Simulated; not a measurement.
```xyz
6
Lattice="3.9140 0.0000 0.0000 0.0000 3.9140 0.0000 0.0000 0.0000 5.9330" Properties=species:S:1:pos:R:3 pbc="T T T"
Mn    0.0000    0.0000    0.0000
Mn    1.9570    1.9570    0.0000
Al    1.9570    0.0000    4.1934
Al    0.0000    1.9570    1.7396
Ge    1.9570    0.0000    1.6228
Ge    0.0000    1.9570    4.3102
```

Space group P4/nmm; computed pressure about −6 GPa in this cell; spin-polarised.

Method: DFT PBEsol, scalar-relativistic, plane waves, PAW.

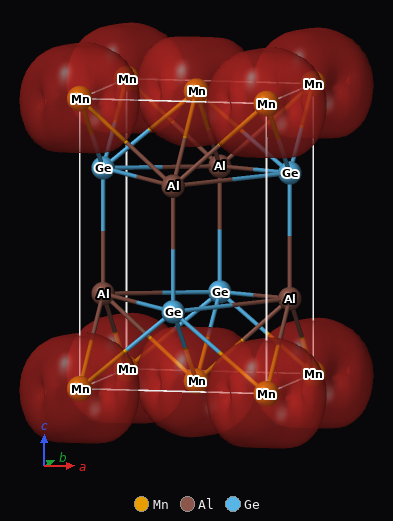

MnAlGe. Isosurfaces of the magnetisation density (up minus down) at +0.03 (red) and −0.03 e/Å³ (blue), seen slightly off an axis. Sticks mark near contacts.

In a PAW calculation such maps are meaningful between the atoms, not at the nuclei.

Which atoms carry the moments, and with what signs?

Answer. The largest spin moments sit on Mn: +1.9 μB (×2) in one cell of 6 atoms, with smaller moments on other sites: Ge (up to −0.05 μB): parallel moments (a ferromagnetic arrangement) in this solution. The cell of the calculation (6 atoms) carries 3.8 μB of net spin moment. Only one sign reaches the isovalue.

The PBEsol relaxation behind this (6 atoms in its input) took 5.8 min of wall time on one thread of Arm Neoverse N1, with a peak memory of 0.7 GiB. Command: `dft run input.yaml --threads 1 --pin off --max-ram 2560MiB --backend cpu --events-out ev --progress --plain --runs-dir out`. The host was shared, and the program was a development build.
